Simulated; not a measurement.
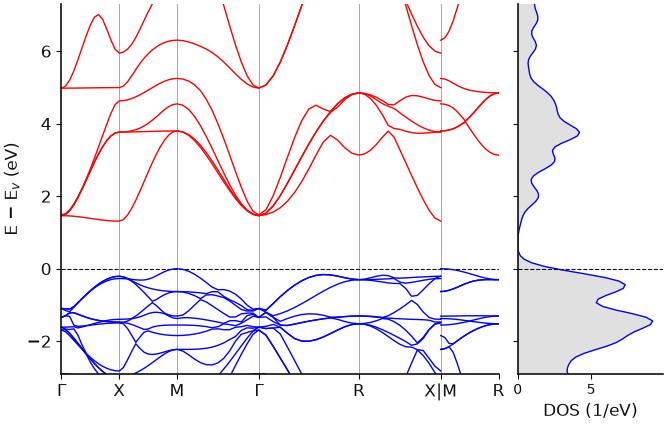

Band structure and density of states. Energies are counted from the top of the valence band. The DOS curve is built from the levels of the k mesh with Gaussians 0.55 eV wide, which also blur the band edges; ripples of that width can come from the mesh.

What lattice type does the k path imply?

Answer. A simple cubic lattice: the path Γ–X–M–Γ–R–X|M–R runs through the special points of its Brillouin zone.

System: cubic perovskite-type NbAgO$_{3}$, space group Pm-3m (No. 221), 5 atoms in the cell; cubic a = 4.024 Å.

Computed with an electronic-structure code: LDA, built-in PAW, no spin polarisation, no spin-orbit coupling, 7×7×7 k mesh, 420 eV cutoff, Fermi-Dirac smearing of 0.05 eV.

Metal, semiconductor or insulator, and what is the gap?

Answer. The material is gapped. The gap along this path is 1.31 eV and indirect, from the valence-band top at M to the conduction-band bottom at X; the smallest direct gap is 1.52 eV, at X.

The PAW data sets were made with another functional. LDA, GGA and most meta-GGA functionals understate gaps. The cell is at −15 GPa in this functional. The cell comes from a database of computed structures, and whether it is the stable form of this composition wasn't checked.

A run of the LDA band structure behind this (5 atoms in its input) took 9.3 s (wall time) on one thread of Intel Xeon at 2.3 GHz, with a peak memory of 0.42 GiB. The command was `dft run input.yaml --threads 1 --pin off --max-ram 3584MiB --backend cpu --events-out ev --progress --plain --runs-dir out`. The host was shared, so the time is rough. The program was a development build.
